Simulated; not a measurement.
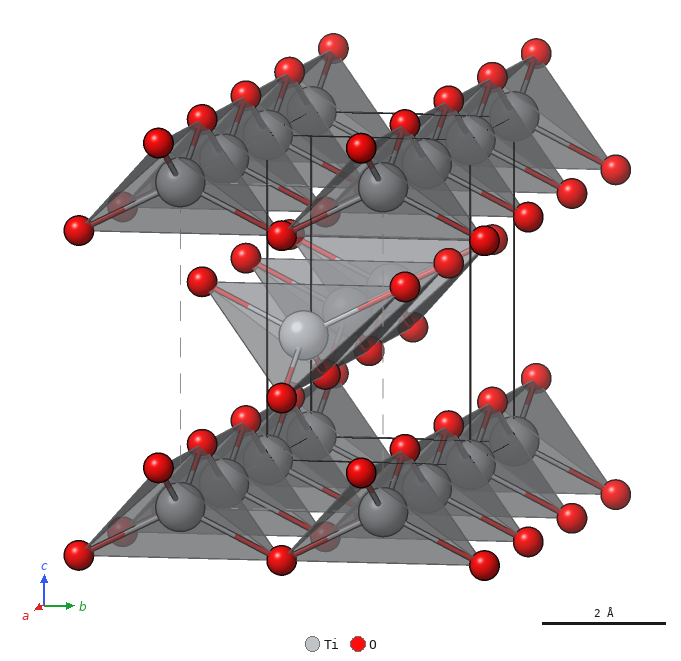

Drawn in the polyhedral manner and seen slightly off an axis. The picture spans 3×1×1 cells, one conventional unit cell being drawn with solid lines. Some neighbours outside the box are added.

TiO$_{2}$, space group P4_2/nmc (No. 137), a = 3.39 Å, b = 3.39 Å, c = 5.34 Å, α = 90.00°, β = 90.00°, γ = 90.00°.

Method used: DFT PBE, scalar-relativistic, plane waves, PAW. It ran with a 420 eV plane-wave basis, k-points about 0.29 Å⁻¹ apart, Gaussian smearing of 0.02 eV, no spin polarisation.

Question: Is it conducting or gapped at this level?

Answer: A semiconductor at this level, with a gap of 2.57 eV.

Question: What is the computed pressure?

Answer: The computed pressure is 0.0 GPa, close to zero.

Source of the structure: a structure listed in the Materials Project, with elements exchanged, so it need not be a known form of the compound. Earlier steps of the study, as a rule a relaxation of our own, may have changed the cell and positions, so they can lie some per cent off the listed ones. A calculation with the program used it as input.

Time and hardware: the run behind this (12 atoms in its input, 2 SCF iterations) needed 40 s (wall time) on 2 threads of Intel Xeon Platinum 8259CL (Skylake/Cascade Lake), with a peak memory of 0.56 GiB. The host was shared, so the time is rough. The program was a development build.
